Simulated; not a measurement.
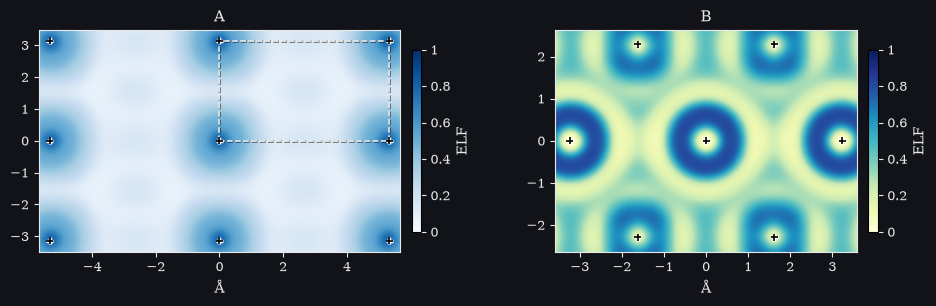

The electron localisation function of 2 systems, each on a plane through atoms (crosses mark nuclei in the plane).

Computed with DFT PBE+D3(BJ), scalar-relativistic, plane waves, PAW.

System 1: Hg, the (010) plane of the conventional cell. Space group P6/mmm.

```
Hg
1.0
     5.32614    0.00000    0.00000
    -2.66307    4.61257    0.00000
     0.00000    0.00000    3.13891
Hg
3
Direct
  0.33333 0.66667 0.50000
  0.00000 0.00000 0.00000
  0.66667 0.33333 0.50000
```

System 2: ZrRu, the (101̄) plane of the conventional cell. Space group Pm-3m; computed without spin polarisation.

```yaml
crystal:
  lattice:
    - [3.23640, 0.00000, 0.00000]
    - [0.00000, 3.23640, 0.00000]
    - [0.00000, 0.00000, 3.23640]
  atoms:
    - { symbol: Zr, position: [0.50000, 0.50000, 0.50000] }
    - { symbol: Ru, position: [0.00000, 0.00000, 0.00000] }
```

### Match each panel to its system.

Panel A is system 1, Hg: the plane holds Hg. Hg–Hg (3.14 Å): the ELF is about 0.15 at the midpoint: no shared electron pair shows on this line. Panel B is system 2, ZrRu: the plane holds Zr and Ru. Zr–Ru (2.80 Å): the ELF is about 0.25 at the midpoint; no shared electron pair shows on this line.

Wall time of the runs: PBE+D3(BJ) cell relaxation (2 atoms), 28 s; PBE+D3(BJ) single point (3 atoms), 68 s. They ran on one thread (processor not recorded). Launch command: `dft run input.yaml --threads 1 --pin off --max-ram 2560MiB --backend cpu --events-out ev --progress --plain --runs-dir out`. Each time covers all that its run computed. The program was a development build.
